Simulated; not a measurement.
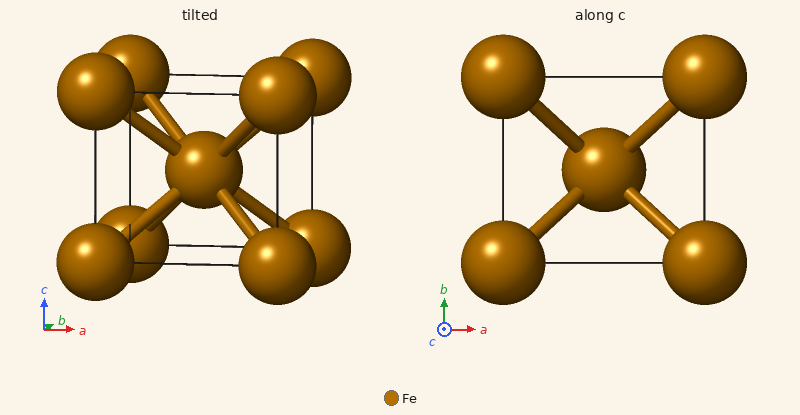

This ball-and-stick model is shown slightly off an axis and along the c axis. Lines trace the edges of the drawn cell (a repeat of the simulation cell).

The lattice constants are a = 2.69 Å, b = 2.48 Å, c = 2.48 Å, α = 89.31°, β = 90.00°, γ = 90.00°.

Contacts drawn as bonds: Fe–Fe up to 2.46 Å (cut-off distances).

Determine the atoms per cell.

2 (iron), counting shared atoms by their share.

Which ideal structure underlies this cell?

Strictly the space group is Fmmm (No. 69, within 0.01 Å). It is a distorted form of a body-centred cubic structure, space group Im-3m (No. 229) within 0.45 Å: body-centred cubic (W type).

The initial geometry was a structure listed in the Materials Project. The cell was then strained or its atoms displaced on purpose. It went into a calculation with the program.

At this level of theory the cell isn't at rest (compressed, at 134 GPa), so its distances can differ from those at equilibrium, the more so the softer the solid.

Run time: the run behind this took 40 s on one thread of Arm Neoverse V1, with a peak memory of 0.41 GiB. Launch command: `dft run input.yaml --threads 1 --pin off --max-ram 3072MiB --backend cpu --events-out ev --progress --plain --runs-dir out`. The host was shared with other jobs. The program was a development build.
